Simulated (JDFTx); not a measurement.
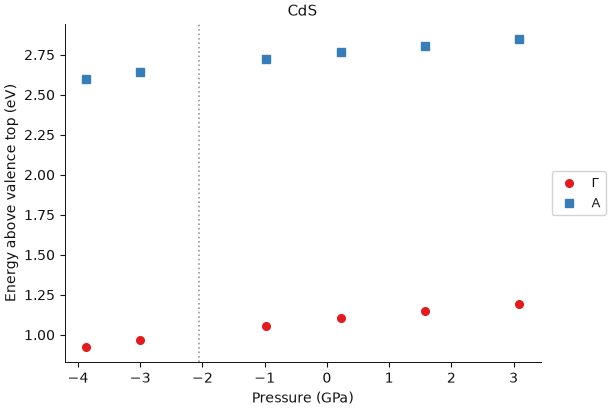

Lowest conduction level at each named k point, counted from the valence-band top at Γ. One run is left out (dotted line).

System: wurtzite CdS, space group P6_3mc, 4 atoms in the cell. The cell is scaled at fixed shape and fractional positions. At 25.12 Å³/atom, a = 4.150 Å, c = 6.737 Å (hexagonal axes). JDFTx; PBEsol, PseudoDojo-SR-PBEsol-0.4.1-standard with smoothed tails, no spin polarisation, no spin-orbit coupling, 7×7×4 k mesh, 1388 eV cutoff.

```csv
pressure,Γ (eV),A (eV),volume (Å³/atom)
−3.9 GPa,0.92,2.60,26.63
−3.0 GPa,0.97,2.64,26.13
−1.0 GPa,1.06,2.73,25.12
0.2 GPa,1.10,2.77,24.62
1.6 GPa,1.15,2.81,24.12
3.1 GPa,1.19,2.85,23.61
```

### Estimate the values at −2.1 GPa.

Fits through the other points give 1.00 eV at Γ (a straight line) and 2.68 eV at A (a parabola). The run itself gives 1.01 and 2.68 eV, within 0.01 eV of the estimates.

### What are the pressure coefficients?

Straight lines through the points have slopes of +38 at Γ and +35 at A (meV per GPa).

### Which of these conduction levels is lowest, and does that change?

The lowest is the one at Γ, over the whole range, so among these points the gap stays direct.

LDA, GGA and most meta-GGA functionals understate gaps.

Cost: 7 timed runs behind this (PBEsol equation of state; inputs of 4 atoms) took 9 to 12 min of wall time each (median 11 min), on one thread of AMD EPYC 7R43 (Zen 3). Launch command: `jdftx -c 1 -i CdS.in -o CdS.out`. The hosts were shared with other jobs.
